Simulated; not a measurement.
## Ti3Al: an electron-density study

Space group Fm-3m; spin-polarised. Net moment 1.9 μB in the 4-atom cell of the calculation; not all magnetic orders were tried. The cell comes from a database of computed structures, not from a measurement.

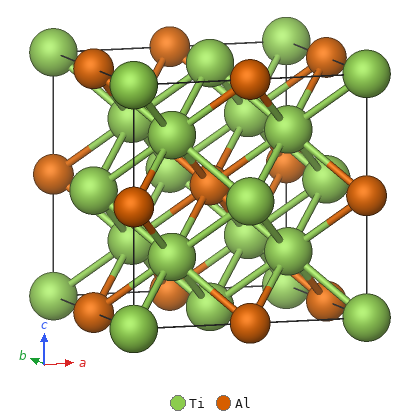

The conventional cell.

```cif
data_structure
_symmetry_space_group_name_H-M 'P 1'
_symmetry_Int_Tables_number 1
_cell_length_a 6.4636
_cell_length_b 6.4636
_cell_length_c 6.4636
_cell_angle_alpha 90.000
_cell_angle_beta 90.000
_cell_angle_gamma 90.000
_cell_volume 270.03
loop_
_atom_site_label
_atom_site_type_symbol
_atom_site_fract_x
_atom_site_fract_y
_atom_site_fract_z
_atom_site_occupancy
Ti1 Ti 0.75000 0.25000 0.25000 1
Ti2 Ti 0.25000 0.75000 0.25000 1
Ti3 Ti 0.25000 0.25000 0.75000 1
Ti4 Ti 0.75000 0.75000 0.75000 1
Ti5 Ti 0.25000 0.25000 0.25000 1
Ti6 Ti 0.75000 0.75000 0.25000 1
Ti7 Ti 0.75000 0.25000 0.75000 1
Ti8 Ti 0.25000 0.75000 0.75000 1
Ti9 Ti 0.00000 0.00000 0.00000 1
Ti10 Ti 0.50000 0.50000 0.00000 1
Ti11 Ti 0.50000 0.00000 0.50000 1
Ti12 Ti 0.00000 0.50000 0.50000 1
Al1 Al 0.50000 0.00000 0.00000 1
Al2 Al 0.00000 0.50000 0.00000 1
Al3 Al 0.00000 0.00000 0.50000 1
Al4 Al 0.50000 0.50000 0.50000 1
```

All numbers below come from DFT PBE, scalar-relativistic, plane waves, PAW.

Core electrons are frozen (PAW), so the maps are meaningful between the atoms, not at the nuclei.

### 1. Bonding charge

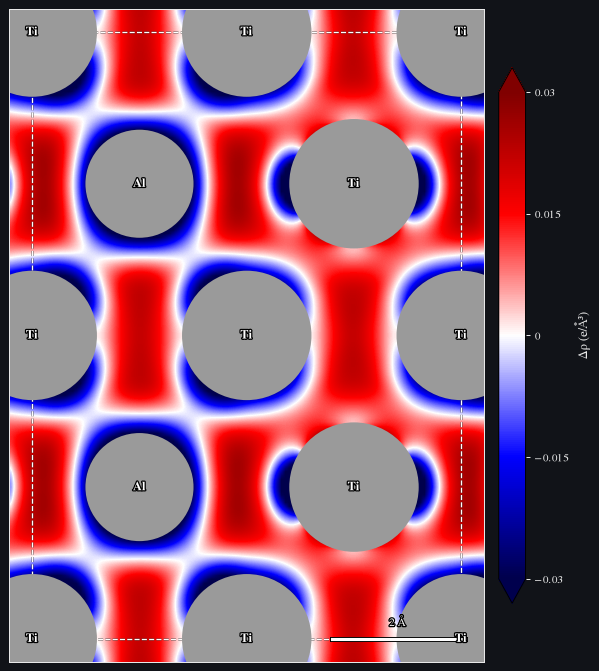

Deformation density (self-consistent density less superposed neutral spherical atoms): a map on the (011) plane of the conventional cell, with grey discs over the atomic cores. Cores are masked to 1.0 Å (Ti) and 0.8 Å (Al).

Read the map: where is density gained and where lost?

Ti–Ti (2.80 Å): Δρ is +0.006 e/Å³ at the midpoint.
Al–Ti (2.80 Å): Δρ is about zero at the midpoint.
Over the whole cell, outside the masked cores, the largest gain, 0.03 e/Å³, lies 1.6 Å from an aluminium nucleus and 1.8 Å from a titanium one, and the largest loss lies at the edge of the masked core of Ti.
The rearranged charge, half the integral of |Δρ|, is about 0.15 e an atom.

### 2. States by energy

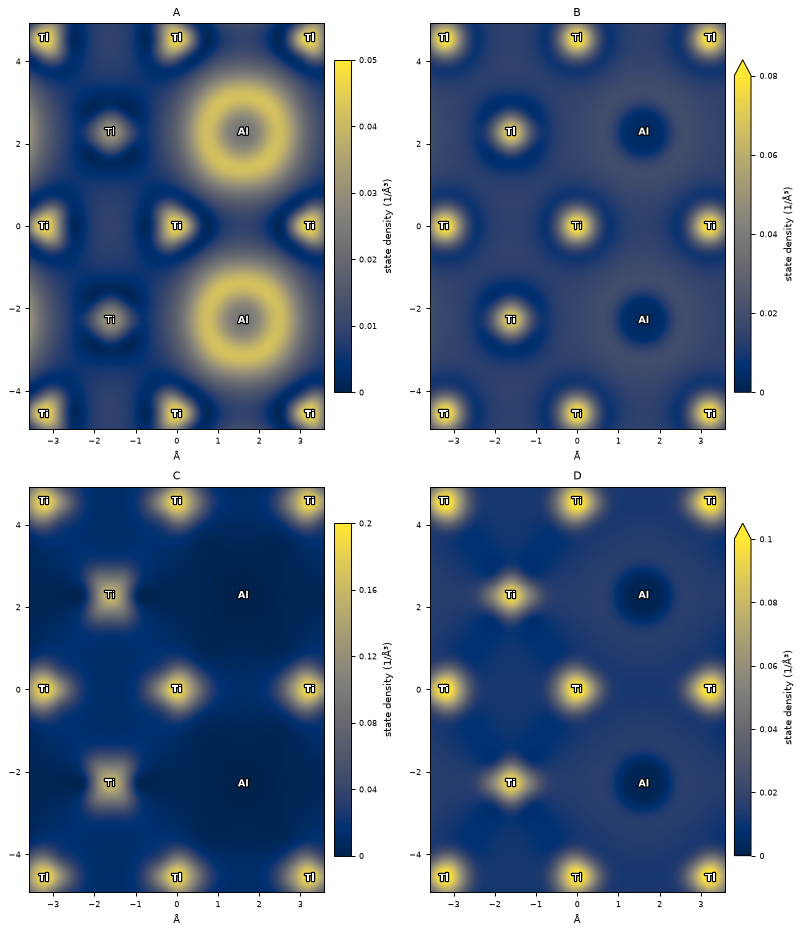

Ti3Al: densities of the states in four energy windows, on the (011) plane of the conventional cell.

Match the panels to the energy ranges (zero at the Fermi level): −7.6 to −5.0 eV, −4.3 to −2.8 eV, −2.8 to −1.4 eV and −0.25 to +0.25 eV.

Panel A: −7.6 to −5.0 eV, a separate group of bands, mainly Al 3s (45 %), Ti 4s (40 %) and Ti 3d (15 %).
Panel B: −4.3 to −2.8 eV, the lower third of the occupied valence band, mainly Al 3p (35 %), Ti 4s (30 %) and Ti 3d (30 %).
Panel C: −0.25 to +0.25 eV, the states at the Fermi level, mainly Ti 3d (90 %).
Panel D: −2.8 to −1.4 eV, the middle third of the occupied valence band, mainly Ti 3d (55 %), Al 3p (30 %) and Ti 4s (15 %).
The characters are Löwdin shares on a minimal set of atomic orbitals. At the bottom of an sp band the diffuse p orbitals of such a set take a share of s-like charge between the atoms, so the p share there is overstated.

### 3. Moving an atom

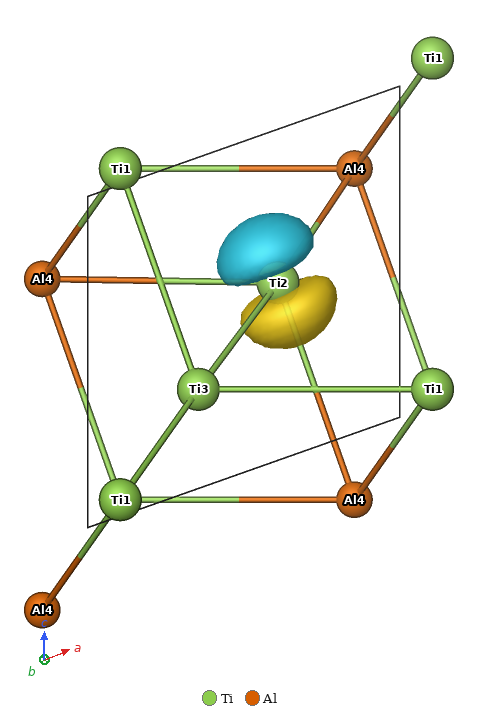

Ti3Al: one atom of the 4-atom cell (and its periodic copies) was moved a little. Density after less density before, yellow at +0.3 and cyan at −0.3 e/Å³, seen along the b axis; cell a = 4.57 Å, b = 4.57 Å, c = 4.57 Å, α = 60.00°, β = 60.00°, γ = 60.00°. The lobes lie largely inside the PAW sphere, where the density is a smoothed one.

Find the displaced atom and its direction.

Ti2 moved towards the yellow lobe, down and to the right in the picture. In the run the shift was 0.05 Å roughly along [1 1 −2] in the axes of the cell drawn.

What restoring force does the calculation give for this move?

The force on it changes by 0.31 eV/Å along the move, against it: a stiffness of about 6.2 eV/Å² for this sublattice shift.

Run times: 20 s (base cell), 3.9 s (state densities) and 2.1 min (moved atom), on 2 threads of Intel(R) Xeon(R) Platinum 8488C (Sapphire Rapids) (shared host).
